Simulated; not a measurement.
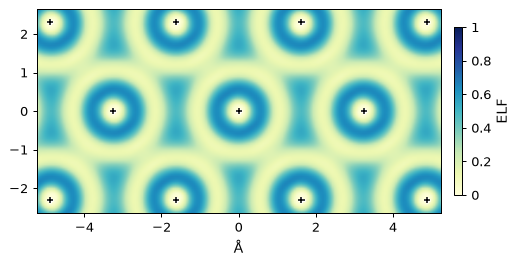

The electron localisation function on a plane through atoms (crosses mark nuclei in the plane).

Computed with DFT PBE, scalar-relativistic, plane waves, PAW.

Candidates:
A. SiNi, a = 5.20 Å, b = 3.40 Å, c = 5.69 Å, α = 90.00°, β = 90.00°, γ = 90.00°. Space group Pnma; changed on purpose from its base cell (volume × 1.03, shape and atoms relaxed); computed pressure about −5 GPa in this cell; computed without spin polarisation.
B. Ti, a = 3.26 Å, b = 3.26 Å, c = 3.26 Å, α = 90.00°, β = 90.00°, γ = 90.00°. Space group Im-3m; computed without spin polarisation.
C. Mo, a = 3.16 Å, b = 3.16 Å, c = 3.16 Å, α = 90.00°, β = 90.00°, γ = 90.00°. Space group Im-3m; a cell that goes back to a database of computed crystals (as listed there, or changed since), not necessarily the ambient phase; computed without spin polarisation.

Which candidate gave the map?

Candidate B: Ti on the (101̄) plane of the conventional cell, which holds Ti. Ti–Ti (2.82 Å): the ELF is about 0.20 at the midpoint (no shared electron pair shows on this line).

Wall-clock times: PBE cell relaxation (2 runs), 4.7 to 6.7 s each on 1 to 2 threads; PBE fixed-volume relaxation (8 atoms), 64 s on 2 threads. They ran on various Arm Neoverse and Intel Xeon processors. The times give a sense of scale, and aren't a controlled comparison. The hosts were shared, so the times are rough. The program was a development build.
